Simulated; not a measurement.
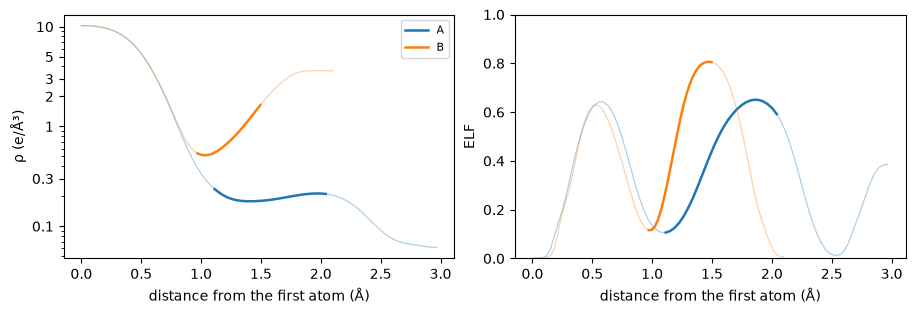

The picture shows: Ti3AlN. Valence electron density and ELF along straight lines between neighbouring atoms. Thin, pale parts lie inside the atomic spheres.

Space group Pm-3m; a structure from a database of computed crystals, not necessarily the ambient phase; computed pressure about −7 GPa in this cell.

Theory: Kohn-Sham DFT of a periodic cell, PBE, built-in PAW.

The density is the valence pseudo-density of a PAW calculation; it isn't the true density close to the nuclei.

```xyz
5
Lattice="4.1978 0.0000 0.0000 0.0000 4.1978 0.0000 0.0000 0.0000 4.1978" Properties=species:S:1:pos:R:3 pbc="T T T"
Ti    0.0000    2.0989    2.0989
Ti    2.0989    2.0989    0.0000
Ti    2.0989    0.0000    2.0989
Al    0.0000    0.0000    0.0000
N     2.0989    2.0989    2.0989
```

> Which curve belongs to which contact (Ti–Al and Ti–N)? The first atom named is at distance zero.

Curve A: Ti–Al (2.97 Å): ρ is about 0.18 e/Å³ halfway; the ELF is about 0.40 at the midpoint. Curve B: Ti–N (2.10 Å): the density is about 0.52 e/Å³ at the midpoint; the ELF peaks at about 0.80 in the valence shell of N, 0.6 Å from its nucleus, and is about 0.15 at the midpoint; no shared electron pair shows on this line.

A run of the PBE single point behind this (5 atoms in its input) took 1.9 s on 2 threads of Arm Neoverse V1, with a peak memory of 0.36 GiB. Launch command: `dft run input.yaml --threads 2 --pin off --max-ram 5120MiB --backend cpu --events-out ev --progress --plain --runs-dir out`. The host was shared, and the program was a development build.
